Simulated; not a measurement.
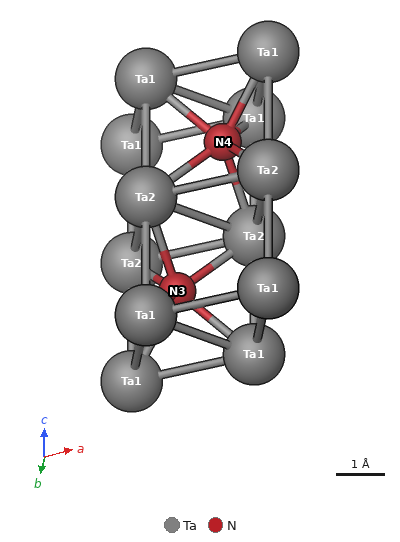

Figure 1. The input geometry of run 1 (ball-and-stick view of the cell of the calculation, seen at an oblique angle; atoms are numbered from 1 in the order of the input). An atom can appear more than once, as a periodic image. Near neighbours in the periodic cell (some may lie outside the picture): Ta has 6 N at 2.17 Å and 8 Ta at 2.82 to 2.87 Å; N has 6 Ta at 2.17 Å.

**TaN: a changed input and its effect**

System: TaN (4 atoms in the cell).
Method of run 1: DFT, PBE, plane waves, PAW, spin-polarised.

The structure derives from an entry of the Crystallography Open Database. Text and figures count atoms from 1; the logs count them from 0 in places.

## The input, run 1
```yaml
crystal:
  lattice:
    - [2.820536906228, 2.671316770478e-11, 0.0]
    - [-1.410268453137, 2.442656613092, 0.0]
    - [0.0, 0.0, 5.743219061053]
  atoms:
    - { symbol: Ta, position: [-9.819116110489e-35, -1.197027020603e-34, -2.318787435338e-49], spin: 2.0 }
    - { symbol: Ta, position: [-8.856184027545e-35, -9.386211875823e-35, 0.5], spin: 2.0 }
    - { symbol: "N", position: [0.3333333333333, 0.6666666666667, 0.25] }
    - { symbol: "N", position: [0.6666666666667, 0.3333333333333, 0.75] }
basis:
  ecutwfc: 420
  ecutrho_ratio: 4
kpoints:
  mp_grid: { grid: [8, 8, 6], shift: [0.5, 0.5, 0.5] }
hamiltonian:
  xc: pbe
scf:
  occupations: { method: gaussian, width: 0.05 }
  initial_density: { chi_scale: 0.3 }
output:
  forces: true
  stress: true
magnetization:
  spin_polarized: true
accuracy: medium
```

Command:
```bash
dft run input.yaml --threads 4 --pin off --max-ram 8192MiB --backend cpu --events-out ev --progress --plain --runs-dir out
```

Hardware: 4 threads of Arm Neoverse V1, 24 GiB of memory available, shared host.

## Output, shortened to warnings, some set-up lines, iterations and results (run 1)
```
Warning: crystal.symmetry: narrowed to the stabiliser of the k-point mesh — unitary ops 24 → 8; excluded 16 operations that carry a point of the 8×8×6 mesh (shift [0.5, 0.5, 0.5]) off the mesh (the run samples exactly the mesh kpoints.mp_grid names, as under crystal.symmetry.detect: false, and its converged state has the mesh's symmetry, not the crystal's; ε∞, the Born charges and the force …
WARN: the starting moments were not kept: the SCF closed with an absolute magnetisation of 5.8e-7 μB, where they sum to 4 μB in size (2 sites). That is at most 0.1 of that sum. Measured as dr2_m measures the in/out step, that magnetisation stands 6.5e-14 eV from none, at or under the dr2_threshold of 1.0e-7 eV: it is no larger than a step whose dr2_m would equal this threshold. The system may …
Basis set: ecut = 420 eV, 787 PW (Γ), exchange–correlation on 40×40×80 points (8 copies of the dense FFT grid, shifted against one another)
Symmetry: 8 space group operations
k-points: 60 of 384
Initial density: superposition of atomic densities (chi_scale 0.3, normalization cell, long waves kept (reshape's long-wave potential 0.00 eV rms))
[...]
SCF iter   1: F=—  HF=-20638.197441 eV  |F-HF|=—  |Δ(HF+E_count)|=         —  Δρ=1.31e-1 (↑1.07e-1 ↓1.31e-1)  dr2=2.08e1  dr2_m=1.22e0  M=0.162 μB ∫|m|=0.460 μB  β_m=0.30  …
SCF iter   2: F=—  HF=-20636.849033 eV  |F-HF|=—  |Δ(HF+E_count)|=    1.35e0  Δρ=7.88e-2 (↑5.91e-2 ↓7.88e-2)  dr2=6.52e0  dr2_m=6.17e-1  M=0.127 μB ∫|m|=0.378 μB  β_m=0.49  …
SCF iter   3: F=—  HF=-20635.816736 eV  |F-HF|=—  |Δ(HF+E_count)|=    1.03e0  Δρ=1.88e-2 (↑1.51e-2 ↓1.88e-2)  dr2=2.41e-1  dr2_m=5.20e-2  M=0.021 μB ∫|m|=0.145 μB  β_m=0.75  …
SCF iter   4: F=—  HF=-20635.747000 eV  |F-HF|=—  |Δ(HF+E_count)|=   6.97e-2  Δρ=4.40e-3 (↑3.32e-3 ↓4.40e-3)  dr2=1.07e-2  dr2_m=1.72e-3  M=-0.002 μB ∫|m|=0.009 μB  β_m=0.81  …
SCF iter   5: F=—  HF=-20635.748046 eV  |F-HF|=—  |Δ(HF+E_count)|=   1.05e-3  Δρ=1.53e-3 (↑1.53e-3 ↓1.08e-3)  dr2=2.58e-3  dr2_m=7.07e-5  M=-0.000 μB ∫|m|=0.007 μB  β_m=0.91  …
SCF iter   6: F=—  HF=-20635.748124 eV  |F-HF|=—  |Δ(HF+E_count)|=   7.78e-5  Δρ=3.16e-4 (↑3.16e-4 ↓3.13e-4)  dr2=1.66e-4  dr2_m=3.03e-6  M=0.000 μB ∫|m|=0.002 μB  β_m=0.95  …
SCF iter   7: F=—  HF=-20635.748150 eV  |F-HF|=—  |Δ(HF+E_count)|=   2.56e-5  Δρ=5.73e-5 (↑5.73e-5 ↓5.43e-5)  dr2=4.90e-6  dr2_m=2.90e-8  M=-0.000 μB ∫|m|=0.000 μB  β_m=0.98  …
SCF iter   8: F=—  HF=-20635.748173 eV  |F-HF|=—  |Δ(HF+E_count)|=   2.31e-5  Δρ=1.17e-5 (↑9.81e-6 ↓1.17e-5)  dr2=1.75e-7  dr2_m=7.44e-10  M=-0.000 μB ∫|m|=0.000 μB  β_m=0.99 …
SCF iter   9: F=—  HF=-20635.748173 eV  |F-HF|=—  |Δ(HF+E_count)|=   4.83e-9  Δρ=1.06e-6 (↑1.01e-6 ↓1.06e-6)  dr2=8.45e-10  dr2_m=1.67e-11  M=-0.000 μB ∫|m|=0.000 μB  …
SCF iter  10: F=-20635.748173 eV  HF=-20635.748173 eV  |F-HF|=0.00e0  |Δ(HF+E_count)|=  2.40e-10  Δρ=1.58e-7 (↑1.58e-7 ↓1.46e-7)  dr2=2.84e-11  dr2_m=5.57e-13  M=-0.000 μB …
SCF 1 converged in 10 iterations: F = -20635.748173 eV  dr2 = 2.84e-11
WARN: the starting moments were not kept: the SCF closed with an absolute magnetisation of 5.8e-7 μB, where they sum to 4 μB in size (2 sites). That is at most 0.1 of that sum. Measured as dr2_m measures the in/out step, that magnetisation stands 6.5e-14 eV from none, at or under the dr2_threshold …
SCF converged after 10 iterations
Magnetization: -0.0000 μB (18.0000 up, 18.0000 down)
Absolute magnetization: 0.0000 μB (∫|ρ↑−ρ↓|, with the PAW one-centre terms)
Spin contamination: 0.0000 ħ² per cell (⟨S²⟩ above its minimum at these occupations)
Per-site moments (μB) at R_I (Å): [(3.5566729277705806e-8, 0.8955473615411266), (3.55667292748502e-8, 0.8955473615411264), (-1.300030711939731e-7, 0.8955473615411264), (-1.3000307122872457e-7, 0.8955473615411264)]
Free energy (F): -20635.748173 eV
Harris-Foulkes:  -20635.748173 eV  (|F-HF|=0.00e0)
Internal energy: -20635.747417 eV  (E = F + TS)
E sigma→0 (E₀):  -20635.747795 eV
Entropy (-TS):   -0.000756 eV (-0.189 meV/atom)
Fermi energy:    22.240785 eV
--- Per-component energies (eV) ---
  E_band       = -34.251367
  E_kinetic    = 1014.002675
  E_local      = -1084.688984  (includes V_loc(G=0)·N_el)
  E_nonlocal   = 123.199517
  E_hartree    = 375.886573
  E_xc         = -564.034136
  E_vxc        = -570.267043  (∫ρ·V_xc dr)
[...]
```

The input of run 2 differs as follows (lines with − go, lines with + come):
```diff
+  symmetry: { detect: false }
-  mp_grid: { grid: [8, 8, 6], shift: [0.5, 0.5, 0.5] }
+  mp_grid: { grid: [8, 8, 6] }
-  initial_density: { chi_scale: 0.3 }
-accuracy: medium
```

Predict how the results change.

The free energy of run 2 is 5.4 meV per atom higher, the joint effect of these numerical settings. The number of SCF iterations is the same. The irreducible k-points go from 60 to 196. On the same kind of shared host run 2 took about 5 times as long.

## Output, shortened to warnings, some set-up lines, iterations and results (run 2)
```
WARN: the starting moments were not kept: the SCF closed with an absolute magnetisation of 1.3e-6 μB, where they sum to 4 μB in size (2 sites). That is at most 0.1 of that sum. Measured as dr2_m measures the in/out step, that magnetisation stands 2.3e-13 eV from none, at or under the dr2_threshold of 1.0e-7 eV: it is no larger than a step whose dr2_m would equal this threshold. The system may …
Basis set: ecut = 420 eV, 787 PW (Γ), exchange–correlation on 40×40×80 points (8 copies of the dense FFT grid, shifted against one another)
Symmetry: 1 space group operations
k-points: 196 of 384 (time reversal used)
Initial density: superposition of atomic densities (chi_scale 0.1, normalization cell, long waves kept (reshape's long-wave potential 0.00 eV rms))
[...]
SCF iter   1: F=—  HF=-20635.844651 eV  |F-HF|=—  |Δ(HF+E_count)|=         —  Δρ=6.76e-2 (↑6.76e-2 ↓6.12e-2)  dr2=1.12e0  dr2_m=1.21e0  M=0.190 μB ∫|m|=0.462 μB  β_m=0.30  …
SCF iter   2: F=—  HF=-20635.546984 eV  |F-HF|=—  |Δ(HF+E_count)|=   2.98e-1  Δρ=4.65e-2 (↑4.65e-2 ↓4.28e-2)  dr2=3.52e-1  dr2_m=6.05e-1  M=0.172 μB ∫|m|=0.387 μB  β_m=0.58  …
SCF iter   3: F=—  HF=-20635.706404 eV  |F-HF|=—  |Δ(HF+E_count)|=   1.59e-1  Δρ=9.71e-3 (↑8.30e-3 ↓9.71e-3)  dr2=3.21e-2  dr2_m=1.99e-2  M=0.080 μB ∫|m|=0.159 μB  β_m=0.71  …
SCF iter   4: F=—  HF=-20635.725848 eV  |F-HF|=—  |Δ(HF+E_count)|=   1.94e-2  Δρ=2.06e-3 (↑2.06e-3 ↓1.98e-3)  dr2=3.72e-3  dr2_m=7.93e-4  M=0.013 μB ∫|m|=0.039 μB  β_m=0.85  …
SCF iter   5: F=—  HF=-20635.726540 eV  |F-HF|=—  |Δ(HF+E_count)|=   6.92e-4  Δρ=4.42e-4 (↑4.42e-4 ↓3.80e-4)  dr2=8.51e-5  dr2_m=3.61e-5  M=-0.002 μB ∫|m|=0.003 μB  β_m=0.92  …
SCF iter   6: F=—  HF=-20635.726583 eV  |F-HF|=—  |Δ(HF+E_count)|=   4.26e-5  Δρ=1.12e-4 (↑1.12e-4 ↓6.50e-5)  dr2=9.13e-6  dr2_m=8.68e-7  M=-0.001 μB ∫|m|=0.001 μB  β_m=0.96  …
SCF iter   7: F=—  HF=-20635.726587 eV  |F-HF|=—  |Δ(HF+E_count)|=   4.08e-6  Δρ=2.55e-5 (↑2.55e-5 ↓2.44e-5)  dr2=2.02e-7  dr2_m=1.75e-7  M=-0.000 μB ∫|m|=0.001 μB  β_m=0.98  …
SCF iter   8: F=—  HF=-20635.726587 eV  |F-HF|=—  |Δ(HF+E_count)|=   2.57e-7  Δρ=4.14e-6 (↑2.16e-6 ↓4.14e-6)  dr2=2.21e-8  dr2_m=1.96e-9  M=0.000 μB ∫|m|=0.000 μB  β_m=0.99  …
SCF iter   9: F=—  HF=-20635.726587 eV  |F-HF|=—  |Δ(HF+E_count)|=   1.16e-9  Δρ=6.70e-7 (↑4.89e-7 ↓6.70e-7)  dr2=3.83e-10  dr2_m=3.98e-11  M=0.000 μB ∫|m|=0.000 μB  β_m=1.00 …
SCF iter  10: F=-20635.726587 eV  HF=-20635.726587 eV  |F-HF|=2.12e-9  |Δ(HF+E_count)|=   1.90e-9  Δρ=5.56e-7 (↑5.56e-7 ↓5.52e-7)  dr2=2.24e-9  dr2_m=1.84e-12  M=0.000 μB …
SCF 1 converged in 10 iterations: F = -20635.726587 eV  dr2 = 2.24e-9
WARN: the starting moments were not kept: the SCF closed with an absolute magnetisation of 1.3e-6 μB, where they sum to 4 μB in size (2 sites). That is at most 0.1 of that sum. Measured as dr2_m measures the in/out step, that magnetisation stands 2.3e-13 eV from none, at or under the dr2_threshold …
SCF converged after 10 iterations
Magnetization: 0.0000 μB (18.0000 up, 18.0000 down)
Absolute magnetization: 0.0000 μB (∫|ρ↑−ρ↓|, with the PAW one-centre terms)
Spin contamination: 0.0000 ħ² per cell (⟨S²⟩ above its minimum at these occupations)
Per-site moments (μB) at R_I (Å): [(2.0826388099866503e-7, 0.8955473615410464), (1.7923699473493543e-7, 0.8955473615410464), (1.0871115138286522e-7, 0.8955473615410464), (1.29850809702261e-7, 0.8955473615410464)]
Free energy (F): -20635.726587 eV
Harris-Foulkes:  -20635.726587 eV  (|F-HF|=2.12e-9)
Internal energy: -20635.725126 eV  (E = F + TS)
E sigma→0 (E₀):  -20635.725856 eV
Entropy (-TS):   -0.001461 eV (-0.365 meV/atom)
Fermi energy:    22.102309 eV
--- Per-component energies (eV) ---
  E_band       = -34.299130
  E_kinetic    = 1013.970103
  E_local      = -1084.552713  (includes V_loc(G=0)·N_el)
  E_nonlocal   = 123.180226
  E_hartree    = 375.803609
  E_xc         = -564.031717
  E_vxc        = -570.264595  (∫ρ·V_xc dr)
[...]
```

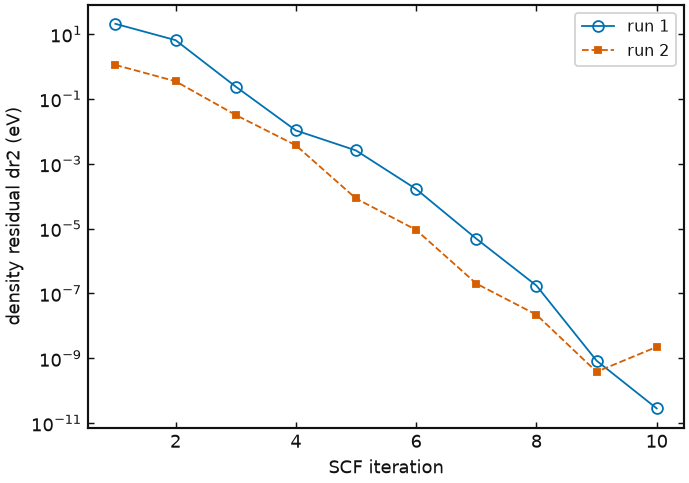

Figure 2. Convergence of the two runs: density residual dr2 against the SCF iteration. Run 1 takes 10 iterations in all, and run 2 takes 10.

## The two runs side by side

| quantity | run 1 | run 2 |
| --- | --- | --- |
| outcome | converged | converged |
| free energy per atom (eV) | −5158.9370 | −5158.9316 |
| net moment of the cell (μB) | 0.00 | 0.00 |
| absolute moment of the cell (μB) | 0.00 | 0.00 |
| pressure (GPa) | 39.04 | 39.09 |
| largest force (eV/Å) | 0.019 | 0.000 |
| SCF iterations | 10 | 10 |
| irreducible k-points | 60 | 196 |
| plane waves at Γ | 787 | 787 |
| wall time (shared host) | 2.2 s | 11 s |

For both runs: Spin–orbit coupling is left out, which matters for Ta. The cell is under a pressure of 39 GPa at this level, so it is not at its volume of zero pressure. For run 1: Warnings: starting moments were lost or changed; the k-point mesh lowers the symmetry that the run can use. For run 2: Warnings: starting moments were lost or changed.
